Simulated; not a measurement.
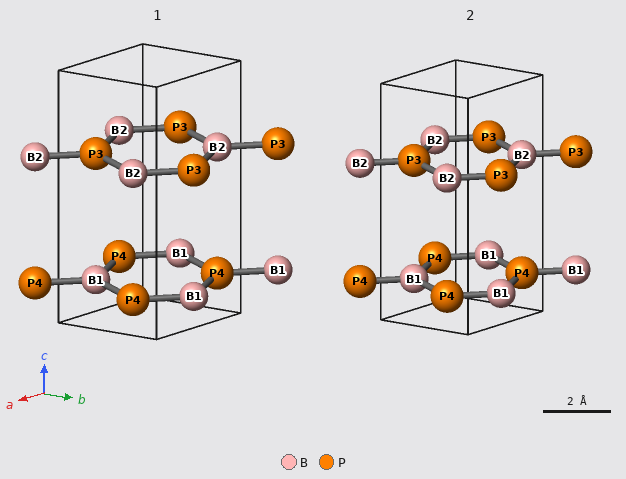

Two geometries of a crystal of BP (a generated structure, set up in P6_3/mmc) (coarse preliminary run), drawn at one scale. One is the start of a relaxation, the other its converged end. The picture is a ball-and-stick view of the cell of the calculation, repeated 2 × 2 × 1 with one cell outlined, seen from a free direction.

The calculation used DFT r2SCAN, scalar-relativistic, plane waves, PAW. (plane-wave cutoff 500 eV; k-point mesh 12 × 12 × 4; occupations gaussian; smearing width 0.1 eV; no spin polarisation; cell and atoms relaxed; force threshold 0.05 eV/Å; at most 60 steps)

### Which one is relaxed?

Structure 1 is the relaxed one. Case: N → P on all its sites, cell and atoms relaxed. The atoms keep their places relative to the cell (all moves are under 0.005 Å). The volume changes by +35.3 %, with a = b 2.847 → 3.203 Å (+12.5 %), c 7.824 → 8.357 Å (+6.8 %). Near-neighbour distances that change, for instance: P3–P3 2.847 → 3.203 Å, B1–P4 1.643 → 1.849 Å. The space group stays P6_3/mmc (No. 194). Over 4 accepted moves (5 points after the start) the energy falls by 909 meV per atom. All forces vanish by symmetry, so only the cell relaxes. Pressure: 65.40 GPa at the start and 0.10 GPa at the end. At 1 point the geometry stayed and the basis and grid were re-selected for the new cell (energy shift of 1.4 meV per atom at most each time).

Limits of the set-up: without a dispersion correction the spacing of layers or molecules that only dispersion holds together is unreliable.

The r2SCAN cell relaxation behind this (4 atoms in its input) needed 45 s (wall time) on one thread of Arm Neoverse V1, with a peak memory of 0.5 GiB. Command: `dft run input.yaml --threads 1 --pin off --max-ram 2560MiB --backend cpu --events-out ev --progress --plain --runs-dir out`. The host was shared, so the time is rough. The program was a development build.
